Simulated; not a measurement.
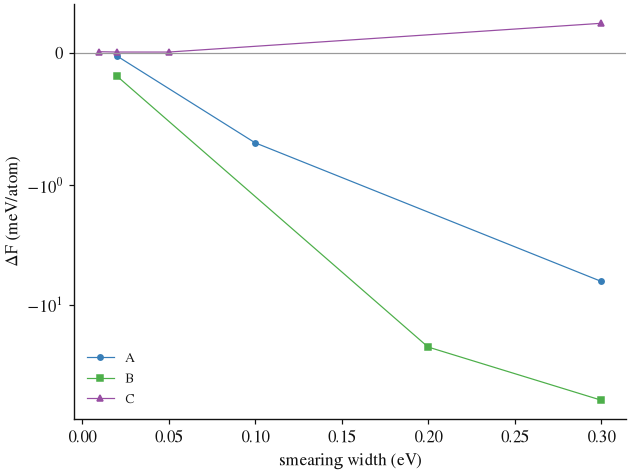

Free energy against smearing width for several smearing schemes.
The run: Ti$_{2}$O (P-3m1, 3 atoms in the cell), by the program, DFT PBE, scalar-relativistic, plane waves, PAW; cutoff 420 eV, 18×18×10 k-mesh.
ΔF is counted from the tetrahedron result.

### Which curve is which among Fermi–Dirac smearing, Gaussian smearing and cold smearing?

A is Gaussian smearing: −6.4 meV/atom at 0.3 eV. B is Fermi–Dirac smearing: −64 meV/atom at 0.3 eV. C is cold smearing: within 1 meV/atom of zero at 0.3 eV. Fermi–Dirac and Gaussian smearing lower the free energy by a term of second order in the width, Fermi–Dirac the more as its tails are broader at the same width; Methfessel–Paxton and cold smearing are built to cancel that term.

Time and hardware: 11 timed runs behind this (PBE single point) needed 15 to 28 s of wall time each (median 25 s), on one thread of Arm Neoverse V1 or Intel Xeon at 2.5 GHz (Skylake/Cascade Lake). Shared hosts; development build.
